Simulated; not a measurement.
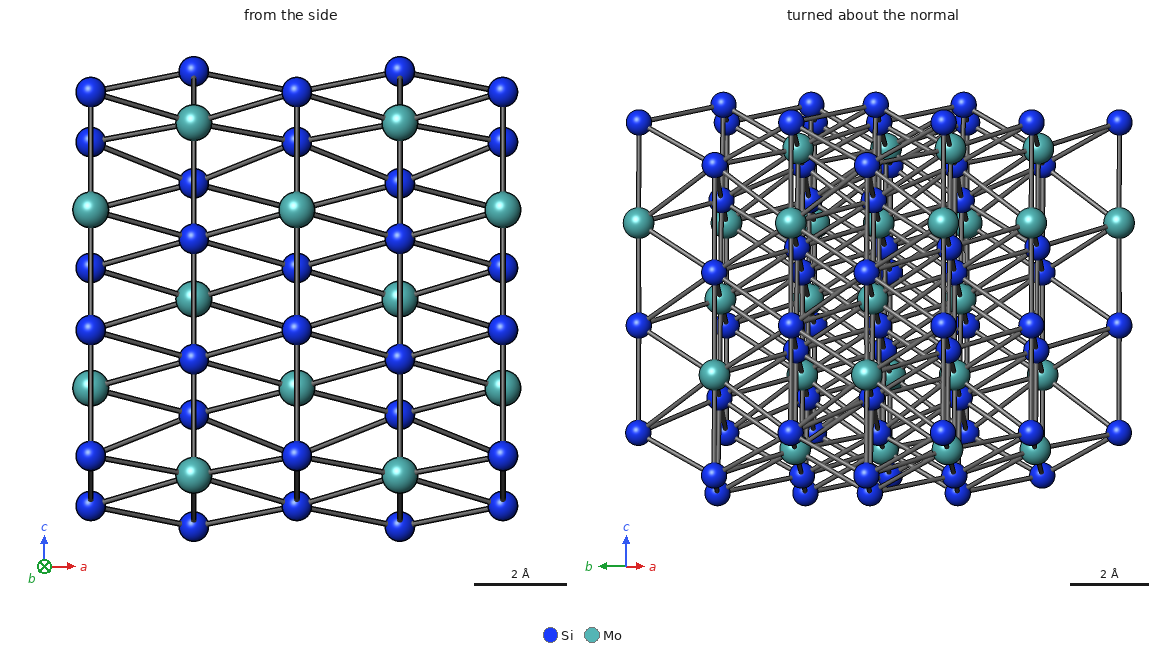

A ball-and-stick picture of a periodic slab, seen from the side and turned about the normal. The surface normal points up in side views; the vacuum is left out. 2×2 cells are drawn in the plane, with atoms at the edges repeated.

The cell holds 12 Si, 5 Mo. The slab was cut from bulk Si2Mo (I4/mmm).

How thick is it?

Answer. About 10 Å from the lowest to the highest atom.

What facet is shown?

Answer. (1 1 2).

Its origin is a structure as deposited in the Crystallography Open Database, from which, or from its relaxed cell, a slab was cut. The atoms were relaxed in a fixed cell with DFT PBEsol, scalar-relativistic, plane waves, PAW.

The PBEsol relaxation behind this (17 atoms in its input) took 3.5 min on 2 threads of Intel Xeon 6975P-C (Granite Rapids), with a peak memory of 1.2 GiB. The host was shared, and the program was a development build.
